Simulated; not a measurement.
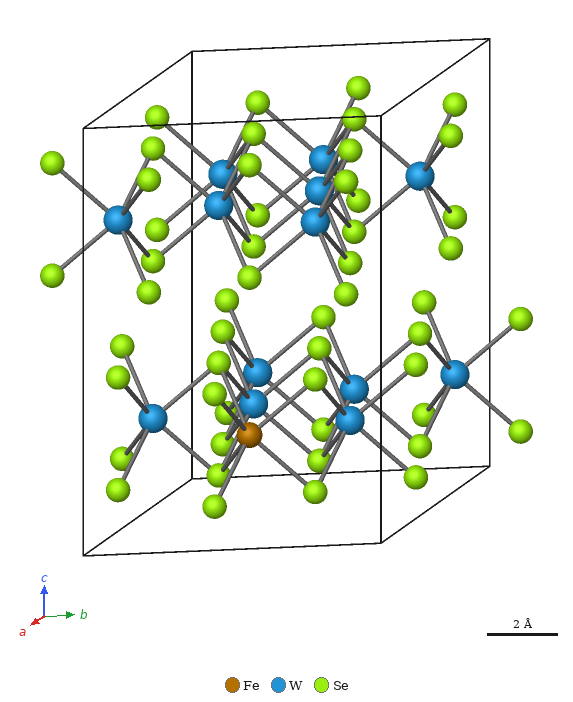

**Figure 1.** The starting structure (ball-and-stick view of the cell of the calculation, seen slightly off an axis; bonded neighbours outside the cell are drawn too). An atom can appear more than once, as a periodic image.

# FeW₁₃Se₂₈: geometry relaxation (part 1 of 4)

The run: geometry relaxation of FeW₁₃Se₂₈ (defect cell, 42 atoms in the cell). Method and program: DFT PBE+D3(BJ), scalar-relativistic, plane waves, PAW, spin-polarised.

The structure derives from a Materials Project entry. It belongs to a series of runs on one base structure; here: Fe on a W site (d), charge +0, atoms relaxed at the host's cell.

## Output
```
Engine: dft, x86_64-unknown-linux-gnu
Pseudopotentials: kind: paw
Pseudopotential: Fe, paw, valence charge 16, recommended cutoff 420 eV (normal), Fe.paw
Pseudopotential: W, paw, valence charge 14, recommended cutoff 420 eV (normal), W.paw
Pseudopotential: Se, paw, valence charge 16, recommended cutoff 420 eV (normal), Se.paw
Functional definition: PBE
  parameter kappa = 0.804
  parameter beta = 0.06672455060314922
  exchange = pbe_x(kappa = kappa, mu = beta*pi^2/3)
  correlation = pbe_c(beta = beta)
Crystal: 42 atoms, lattice volume = 833.851 Å³
Basis set: ecut = 420 eV, 16321 PW (Γ), exchange–correlation on 120×120×180 points (8 copies of the dense FFT grid, shifted against one another)
Bands: 390, of which v1, the nominal top of the filled ones, is band 323 counted from 1 (322 counted from 0)
Symmetry: 3 space group operations
Space group: P3 (ITA 143), of the structure as read, at distance tolerance 9.4e-5 Å
Magnetic group: BNS 143.1 (UNI 1231), of the structure as read, at distance tolerance 9.4e-5 Å
k-points: 4 of 8
Non-local potential: Fe, projectors of the file, l = 0: 3, l = 1: 2, l = 2: 3, l = 3: 1
Non-local potential: W, projectors of the file, l = 0: 3, l = 1: 2, l = 2: 2, l = 3: 1
Non-local potential: Se, projectors of the file, l = 0: 2, l = 1: 2, l = 2: 3, l = 3: 1
PAW form: soft (Blöchl's): semilocal exchange-correlation on the pseudo side does not see the compensation charge
PAW one-centre angular grid: Fe, 590 points (default); XC on 64 Gauss nodes
PAW one-centre angular grid: W, 590 points (default); XC on 64 Gauss nodes
PAW one-centre angular grid: Se, 590 points (default); XC on 64 Gauss nodes
Initial density: superposition of atomic densities (chi_scale 0.1, normalization cell, long waves kept (reshape's long-wave potential 0.44 eV rms))
Starting moments: Σ|m| = 4 μB on 1 of 42 sites
Initial wavefunctions: pseudopotential atomic-orbital guess
Functional: x = pbe(κ = 0.804, μ = 0.2195149727645171), c = pbe(β = 0.06672455060314922)
SCF iter   1: F=—  HF=-292661.432657 eV  |F-HF|=—  |Δ(HF+E_count)|=         —  Δρ=4.05e-2 (↑2.41e-2 ↓4.05e-2)  dr2=8.81e1  dr2_m=9.68e-1  M=4.590 μB ∫|m|=4.678 μB  β_m=0.30  ethr=3.10e-3  ⟨swp⟩=6.0  Hψ=10442  notcnv=0  defer=153
Mixer restart at iter 1: flushing history
preconditioner: auto → Kerker (q_TF=auto, 2.615 Å⁻¹)  [metal: Δε(μ)=0.003 eV  Ē_g=8.932 eV  σ=0.010 eV  W_gap=0.16  n_scr=262 (ndim 8)  ℏωp=20.5 eV  f_vac=0.014  D(μ)=86.34/eV (n_scr^D=1138)]
spin=Collinear: Kerker preconditioning applied to the charge; magnetization (m = ρ↑ − ρ↓) channel mixes plain (no charge-response kernel on spin).
SCF iter   2: F=—  HF=-292660.776690 eV  |F-HF|=—  |Δ(HF+E_count)|=   6.56e-1  Δρ=2.04e-2 (↑1.39e-2 ↓2.04e-2)  dr2=3.45e1  dr2_m=3.89e-1  M=3.500 μB ∫|m|=3.940 μB  β_m=0.42  ethr=3.10e-3  ⟨swp⟩=2.9  Hψ=6256  notcnv=0  defer=481
preconditioner: auto → Resta (q_TF=auto, 2.615 Å⁻¹)  ε∞=6.4  [insulator: Δε(μ)=0.021 eV  Ē_g=8.855 eV  σ=0.010 eV  W_gap=0.61  n_scr=262 (ndim 8)  ℏωp=20.5 eV  f_vac=0.013  D(μ)=39.15/eV (n_scr^D=328)  ε∞_Penn≈6.4]
spin=Collinear: Resta preconditioning applied to the charge; magnetization (m = ρ↑ − ρ↓) channel mixes plain (no charge-response kernel on spin).
SCF iter   3: F=—  HF=-292657.653409 eV  |F-HF|=—  |Δ(HF+E_count)|=    3.12e0  Δρ=1.10e-2 (↑9.55e-3 ↓1.10e-2)  dr2=6.88e0  dr2_m=3.77e-1  M=2.496 μB ∫|m|=3.312 μB  β_m=0.57  ethr=3.10e-3  ⟨swp⟩=2.1  Hψ=3810  notcnv=0  defer=489
SCF iter   4: F=—  HF=-292656.625012 eV  |F-HF|=—  |Δ(HF+E_count)|=    1.03e0  Δρ=8.48e-3 (↑8.48e-3 ↓2.82e-3)  dr2=9.66e-1  dr2_m=9.35e-2  M=2.000 μB ∫|m|=3.043 μB  β_m=0.68  ethr=1.07e-3  ⟨swp⟩=3.0  Hψ=4062  notcnv=0  defer=487
SCF iter   5: F=—  HF=-292656.889583 eV  |F-HF|=—  |Δ(HF+E_count)|=   2.65e-1  Δρ=2.20e-3 (↑2.20e-3 ↓1.69e-3)  dr2=2.32e-1  dr2_m=8.81e-3  M=2.000 μB ∫|m|=2.943 μB  β_m=0.72  ethr=1.50e-4  ⟨swp⟩=3.1  Hψ=6100  notcnv=0  defer=484
SCF iter   6: F=—  HF=-292656.889340 eV  |F-HF|=—  |Δ(HF+E_count)|=         —  Δρ=1.53e-3 (↑1.53e-3 ↓1.13e-3)  dr2=5.33e-2  dr2_m=8.79e-3  M=2.000 μB ∫|m|=2.813 μB  β_m=0.72  ethr=3.59e-5  ⟨swp⟩=2.9  Hψ=3959  notcnv=0  defer=482
SCF iter   7: F=—  HF=-292656.884794 eV  |F-HF|=—  |Δ(HF+E_count)|=   4.55e-3  Δρ=1.41e-3 (↑7.09e-4 ↓1.41e-3)  dr2=5.12e-2  dr2_m=1.57e-3  M=2.000 μB ∫|m|=2.763 μB  β_m=0.73  ethr=8.24e-6  ⟨swp⟩=3.2  Hψ=5811  notcnv=0  defer=482
SCF iter   8: F=—  HF=-292656.888517 eV  |F-HF|=—  |Δ(HF+E_count)|=   3.72e-3  Δρ=1.30e-3 (↑5.49e-4 ↓1.30e-3)  dr2=2.92e-2  dr2_m=1.26e-3  M=2.000 μB ∫|m|=2.742 μB  β_m=0.83  ethr=7.92e-6  ⟨swp⟩=2.0  Hψ=3352  notcnv=0  defer=482
SCF iter   9: F=—  HF=-292656.891080 eV  |F-HF|=—  |Δ(HF+E_count)|=   2.56e-3  Δρ=2.31e-4 (↑2.31e-4 ↓1.77e-4)  dr2=4.30e-3  dr2_m=1.03e-4  M=2.000 μB ∫|m|=2.733 μB  β_m=0.73  ethr=4.53e-6  ⟨swp⟩=3.0  Hψ=5780  notcnv=0  defer=482
SCF iter  10: F=—  HF=-292656.890615 eV  |F-HF|=—  |Δ(HF+E_count)|=   4.65e-4  Δρ=1.07e-4 (↑1.07e-4 ↓7.39e-5)  dr2=4.47e-4  dr2_m=1.84e-5  M=2.000 μB ∫|m|=2.730 μB  β_m=0.73  ethr=6.66e-7  ⟨swp⟩=2.4  Hψ=5162  notcnv=0  defer=482
SCF iter  11: F=—  HF=-292656.890656 eV  |F-HF|=—  |Δ(HF+E_count)|=   4.05e-5  Δρ=6.88e-5 (↑6.88e-5 ↓3.84e-5)  dr2=1.97e-4  dr2_m=3.50e-6  M=2.000 μB ∫|m|=2.728 μB  β_m=0.74  ethr=6.92e-8  ⟨swp⟩=2.0  Hψ=3879  notcnv=0  defer=482
SCF iter  12: F=—  HF=-292656.890662 eV  |F-HF|=—  |Δ(HF+E_count)|=   6.09e-6  Δρ=4.20e-5 (↑2.11e-5 ↓4.20e-5)  dr2=5.01e-5  dr2_m=1.84e-6  M=2.000 μB ∫|m|=2.726 μB  β_m=0.66  ethr=3.06e-8  ⟨swp⟩=2.0  Hψ=5721  notcnv=0  defer=483
SCF iter  13: F=—  HF=-292656.890666 eV  |F-HF|=—  |Δ(HF+E_count)|=   4.12e-6  Δρ=1.87e-5 (↑1.11e-5 ↓1.87e-5)  dr2=8.92e-6  dr2_m=1.99e-7  M=2.000 μB ∫|m|=2.725 μB  β_m=0.72  ethr=7.75e-9  ⟨swp⟩=2.0  Hψ=3908  notcnv=0  defer=483
SCF iter  14: F=-292656.890666 eV  HF=-292656.890668 eV  |F-HF|=2.00e-6  |Δ(HF+E_count)|=   2.00e-6  Δρ=8.02e-6 (↑5.66e-6 ↓8.02e-6)  dr2=2.57e-6  dr2_m=3.39e-8  M=2.000 μB ∫|m|=2.724 μB  ethr=1.38e-9  ⟨swp⟩=14.5  Hψ=27537  notcnv=0
SCF 1 converged in 14 iterations: F = -292656.890666 eV  dr2 = 2.57e-6
  greatest PAW one-centre occupation: 1.002 electrons in one spin orbital (limit 2), on the Fe atom at site 0 (counted from 0), in its partial waves of l = 1
relax step   1: F+E_penalty+E_count = -292656.89066576 eV  Δ(F+E_penalty+E_count) = +0.000e0 eV  max|allowed force component| = 4.786e-1 eV/Å  Δτ_max = 0.0000 Å  (14 SCF iters, dr2 threshold 1.56e-5 eV, accepted)
Initial density: handed on by an earlier stage of this run
Starting moments: Σ|m| = 4 μB on 1 of 42 sites; this step starts from the density that it was given
Initial wavefunctions: those handed on with the density
iter 1 solved again at ethr=4.75e-5 eV; its pass at ethr=3.10e-3 eV (dr2=3.07e-1 eV) is discarded
SCF iter   1: F=—  HF=-292657.178681 eV  |F-HF|=—  |Δ(HF+E_count)|=         —  Δρ=8.09e-3 (↑8.09e-3 ↓4.57e-3)  dr2=3.13e-1  dr2_m=2.56e-1  M=2.000 μB ∫|m|=2.581 μB  β_m=0.30  ethr=4.75e-5  ⟨swp⟩=2.0  Hψ=9152  notcnv=0  defer=485
preconditioner: auto → Resta (q_TF=auto, 2.615 Å⁻¹)  ε∞=6.5  [insulator: Δε(μ)=0.106 eV  Ē_g=8.769 eV  σ=0.010 eV  W_gap=1.00  n_scr=262 (ndim 8)  ℏωp=20.5 eV  f_vac=0.033  D(μ)=0.00/eV (n_scr^D=0)  ε∞_Penn≈6.5]
spin=Collinear: Resta preconditioning applied to the charge; magnetization (m = ρ↑ − ρ↓) channel mixes plain (no charge-response kernel on spin).
SCF iter   2: F=—  HF=-292657.126459 eV  |F-HF|=—  |Δ(HF+E_count)|=   5.22e-2  Δρ=5.47e-3 (↑5.47e-3 ↓4.09e-3)  dr2=8.89e-2  dr2_m=1.47e-1  M=2.000 μB ∫|m|=2.571 μB  β_m=0.63  ethr=4.75e-5  ⟨swp⟩=3.0  Hψ=5722  notcnv=0  defer=489
SCF iter   3: F=—  HF=-292657.141943 eV  |F-HF|=—  |Δ(HF+E_count)|=   1.55e-2  Δρ=2.62e-3 (↑2.62e-3 ↓1.55e-3)  dr2=4.27e-2  dr2_m=2.91e-2  M=2.000 μB ∫|m|=2.516 μB  β_m=0.67  ethr=1.38e-5  ⟨swp⟩=3.0  Hψ=5783  notcnv=0  defer=490
SCF iter   4: F=—  HF=-292657.138725 eV  |F-HF|=—  |Δ(HF+E_count)|=   3.22e-3  Δρ=9.79e-4 (↑5.23e-4 ↓9.79e-4)  dr2=1.64e-2  dr2_m=3.37e-3  M=2.000 μB ∫|m|=2.486 μB  β_m=0.84  ethr=6.61e-6  ⟨swp⟩=3.0  Hψ=5777  notcnv=0  defer=490
SCF iter   5: F=—  HF=-292657.143079 eV  |F-HF|=—  |Δ(HF+E_count)|=   4.35e-3  Δρ=5.81e-4 (↑4.54e-4 ↓5.81e-4)  dr2=2.14e-2  dr2_m=5.54e-4  M=2.000 μB ∫|m|=2.460 μB  β_m=0.77  ethr=2.55e-6  ⟨swp⟩=2.5  Hψ=4858  notcnv=0  defer=490
SCF iter   6: F=—  HF=-292657.140503 eV  |F-HF|=—  |Δ(HF+E_count)|=   2.58e-3  Δρ=2.13e-4 (↑2.13e-4 ↓1.49e-4)  dr2=6.56e-4  dr2_m=1.70e-5  M=2.000 μB ∫|m|=2.440 μB  β_m=0.80  ethr=2.55e-6  ⟨swp⟩=3.0  Hψ=6074  notcnv=0  defer=489
SCF iter   7: F=—  HF=-292657.140726 eV  |F-HF|=—  |Δ(HF+E_count)|=   2.23e-4  Δρ=1.03e-4 (↑4.24e-5 ↓1.03e-4)  dr2=1.91e-4  dr2_m=1.77e-5  M=2.000 μB ∫|m|=2.441 μB  β_m=0.84  ethr=1.02e-7  ⟨swp⟩=2.1  Hψ=5867  notcnv=0  defer=487
SCF iter   8: F=—  HF=-292657.140930 eV  |F-HF|=—  |Δ(HF+E_count)|=   2.03e-4  Δρ=4.37e-5 (↑4.14e-5 ↓4.37e-5)  dr2=7.66e-5  dr2_m=1.34e-7  M=2.000 μB ∫|m|=2.444 μB  β_m=0.81  ethr=2.96e-8  ⟨swp⟩=2.0  Hψ=5716  notcnv=0  defer=488
SCF iter   9: F=—  HF=-292657.140963 eV  |F-HF|=—  |Δ(HF+E_count)|=   3.34e-5  Δρ=1.56e-5 (↑1.17e-5 ↓1.56e-5)  dr2=1.30e-5  dr2_m=9.81e-8  M=2.000 μB ∫|m|=2.445 μB  β_m=0.74  ethr=1.19e-8  ⟨swp⟩=2.0  Hψ=5741  notcnv=0  defer=488
SCF iter  10: F=—  HF=-292657.140967 eV  |F-HF|=—  |Δ(HF+E_count)|=   4.51e-6  Δρ=5.28e-6 (↑4.42e-6 ↓5.28e-6)  dr2=1.52e-6  dr2_m=3.02e-8  M=2.000 μB ∫|m|=2.446 μB  β_m=0.79  ethr=2.01e-9  ⟨swp⟩=2.0  Hψ=5704  notcnv=0  defer=488
SCF iter  11: F=—  HF=-292657.140968 eV  |F-HF|=—  |Δ(HF+E_count)|=   1.00e-6  Δρ=3.74e-6 (↑2.90e-6 ↓3.74e-6)  dr2=5.78e-7  dr2_m=5.57e-9  M=2.000 μB ∫|m|=2.446 μB  β_m=0.73  ethr=2.36e-10  ⟨swp⟩=2.0  Hψ=5704  notcnv=0  defer=488
SCF iter  12: F=-292657.140959 eV  HF=-292657.140969 eV  |F-HF|=1.06e-5  |Δ(HF+E_count)|=   9.74e-7  Δρ=2.18e-5 (↑8.83e-6 ↓2.18e-5)  dr2=1.11e-5  dr2_m=3.42e-7  M=2.000 μB ∫|m|=2.446 μB  ethr=8.95e-11  ⟨swp⟩=13.0  Hψ=24410  notcnv=0
SCF 2 converged in 12 iterations: F = -292657.140959 eV  dr2 = 1.11e-5
[... from here on the iterations of each SCF are left out, up to the last one ...]
relax step   2: F+E_penalty+E_count = -292657.14095886 eV  Δ(F+E_penalty+E_count) = -2.503e-1 eV  max|allowed force component| = 5.260e-1 eV/Å  Δτ_max = 0.1029 Å  (12 SCF iters, dr2 threshold 1.43e-5 eV, accepted)
[... from here on the SCF iterations and repeated set-up lines of each step are left out, up to the last step ...]
SCF 3 converged in 11 iterations: F = -292657.207985 eV  dr2 = 6.64e-6
relax step   3: F+E_penalty+E_count = -292657.20798489 eV  Δ(F+E_penalty+E_count) = -6.703e-2 eV  max|allowed force component| = 3.566e-1 eV/Å  Δτ_max = 0.0669 Å  (11 SCF iters, dr2 threshold 1.73e-5 eV, accepted)
SCF 4 converged in 10 iterations: F = -292657.246875 eV  dr2 = 2.86e-5
relax step   4: F+E_penalty+E_count = -292657.24687511 eV  Δ(F+E_penalty+E_count) = -3.889e-2 eV  max|allowed force component| = 6.949e-2 eV/Å  Δτ_max = 0.0343 Å  (10 SCF iters, dr2 threshold 5.84e-5 eV, accepted)
SCF iter   1: F=—  HF=-292657.247132 eV  |F-HF|=—  |Δ(HF+E_count)|=         —  Δρ=2.70e-4 (↑2.60e-4 ↓2.70e-4)  dr2=9.68e-4  dr2_m=3.00e-4  M=2.000 μB ∫|m|=2.406 μB  β_m=0.65  ethr=1.25e-6  ⟨swp⟩=3.0  Hψ=4929  notcnv=0  defer=489
preconditioner: auto → Resta (q_TF=auto, 2.615 Å⁻¹)  ε∞=6.5  [insulator: Δε(μ)=0.056 eV  Ē_g=8.775 eV  σ=0.010 eV  W_gap=1.00  n_scr=262 (ndim 8)  ℏωp=20.5 eV  f_vac=0.034  D(μ)=0.01/eV (n_scr^D=0)  ε∞_Penn≈6.5]
spin=Collinear: Resta preconditioning applied to the charge; magnetization (m = ρ↑ − ρ↓) channel mixes plain (no charge-response kernel on spin).
SCF iter   2: F=—  HF=-292657.247579 eV  |F-HF|=—  |Δ(HF+E_count)|=   4.48e-4  Δρ=1.07e-4 (↑1.07e-4 ↓9.84e-5)  dr2=2.01e-4  dr2_m=4.00e-5  M=2.000 μB ∫|m|=2.406 μB  β_m=0.60  ethr=1.50e-7  ⟨swp⟩=2.0  Hψ=6174  notcnv=0  defer=489
SCF iter   3: F=—  HF=-292657.247583 eV  |F-HF|=—  |Δ(HF+E_count)|=   3.98e-6  Δρ=5.06e-5 (↑5.06e-5 ↓5.06e-5)  dr2=5.17e-5  dr2_m=7.47e-6  M=2.000 μB ∫|m|=2.406 μB  β_m=0.72  ethr=3.11e-8  ⟨swp⟩=2.0  Hψ=5704  notcnv=0  defer=489
SCF iter   4: F=—  HF=-292657.247586 eV  |F-HF|=—  |Δ(HF+E_count)|=   2.82e-6  Δρ=1.19e-5 (↑1.19e-5 ↓1.14e-5)  dr2=8.21e-6  dr2_m=7.53e-8  M=2.000 μB ∫|m|=2.406 μB  β_m=0.77  ethr=8.00e-9  ⟨swp⟩=2.0  Hψ=5703  notcnv=0  defer=489
SCF iter   5: F=—  HF=-292657.247587 eV  |F-HF|=—  |Δ(HF+E_count)|=   6.59e-7  Δρ=7.42e-6 (↑6.83e-6 ↓7.42e-6)  dr2=3.53e-6  dr2_m=9.41e-8  M=2.000 μB ∫|m|=2.406 μB  β_m=0.77  ethr=1.27e-9  ⟨swp⟩=2.0  Hψ=5592  notcnv=0  defer=489
SCF iter   6: F=—  HF=-292657.247587 eV  |F-HF|=—  |Δ(HF+E_count)|=   8.80e-8  Δρ=3.88e-6 (↑3.88e-6 ↓2.86e-6)  dr2=2.08e-7  dr2_m=5.72e-8  M=2.000 μB ∫|m|=2.406 μB  β_m=0.88  ethr=5.46e-10  ⟨swp⟩=2.0  Hψ=3711  notcnv=0  defer=489
SCF iter   7: F=—  HF=-292657.247587 eV  |F-HF|=—  |Δ(HF+E_count)|=   2.12e-8  Δρ=1.45e-6 (↑1.03e-6 ↓1.45e-6)  dr2=1.36e-7  dr2_m=1.38e-9  M=2.000 μB ∫|m|=2.406 μB  β_m=0.80  ethr=3.22e-11  ⟨swp⟩=2.0  Hψ=5705  notcnv=0  defer=489
SCF iter   8: F=—  HF=-292657.247587 eV  |F-HF|=—  |Δ(HF+E_count)|=   2.03e-8  Δρ=9.57e-7 (↑9.57e-7 ↓7.90e-7)  dr2=5.63e-8  dr2_m=1.37e-10  M=2.000 μB ∫|m|=2.406 μB  β_m=0.70  ethr=2.11e-11  ⟨swp⟩=2.0  Hψ=5704  notcnv=0  defer=489
SCF iter   9: F=—  HF=-292657.247587 eV  |F-HF|=—  |Δ(HF+E_count)|=  5.24e-10  Δρ=4.35e-7 (↑2.47e-7 ↓4.35e-7)  dr2=5.94e-9  dr2_m=1.21e-10  M=2.000 μB ∫|m|=2.406 μB  β_m=0.84  ethr=8.71e-12  ⟨swp⟩=2.0  Hψ=5591  notcnv=0  defer=489
SCF iter  10: F=—  HF=-292657.247587 eV  |F-HF|=—  |Δ(HF+E_count)|=   1.04e-8  Δρ=2.20e-6 (↑7.12e-7 ↓2.20e-6)  dr2=1.09e-7  dr2_m=4.55e-9  M=2.000 μB ∫|m|=2.406 μB  β_m=0.92  ethr=1.00e-12  ⟨swp⟩=2.0  Hψ=5705  notcnv=0  defer=489
SCF iter  11: F=-292657.247587 eV  HF=-292657.247587 eV  |F-HF|=8.96e-8  |Δ(HF+E_count)|=  2.91e-10  Δρ=1.99e-6 (↑9.28e-7 ↓1.99e-6)  dr2=9.24e-8  dr2_m=2.32e-9  M=2.000 μB ∫|m|=2.406 μB  ethr=1.00e-12  ⟨swp⟩=9.9  Hψ=19579  notcnv=0
SCF 5 converged in 11 iterations: F = -292657.247587 eV  dr2 = 9.24e-8
relax step   5: F+E_penalty+E_count = -292657.24758660 eV  Δ(F+E_penalty+E_count) = -7.115e-4 eV  max|allowed force component| = 1.540e-2 eV/Å  Δτ_max = 0.0053 Å  (11 SCF iters, accepted)
```

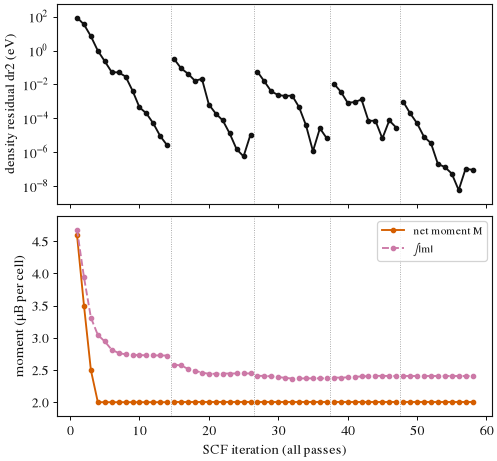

**Figure 2.** Convergence of the self-consistent field: density residual dr2 and magnetic moment against the SCF iteration. The dotted lines part the SCF passes of the relaxation: geometry steps, rejected trials and re-solves on a re-selected basis. The 5 passes take 10 to 14 iterations each, 58 in all. The net moment goes from 4.6 to 2.0 μB per cell.

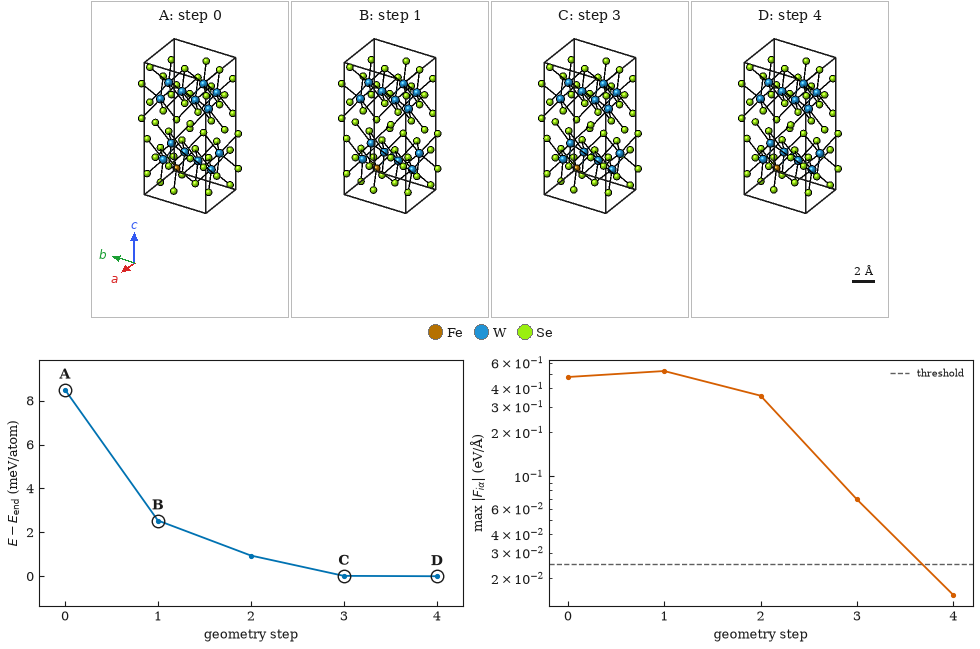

**Figure 3.** Frames of the relaxation (ball-and-stick view of the cell of the calculation, with bonded neighbours outside it, seen at an oblique angle) above the curves, on which the letters mark them (the first geometry is step 0 here and step 1 in the log).

The PBE+D3(BJ) relaxation behind this (42 atoms in its input) took 4.7 min on 4 threads of Intel Xeon 6975P-C (Granite Rapids), with a peak memory of 6 GiB. The command was `dft run input.yaml --threads 4 --pin off --max-ram 10240MiB --backend cpu --events-out ev --progress --plain --runs-dir out`. The machine was shared, so the time is rough. The program was a development build.
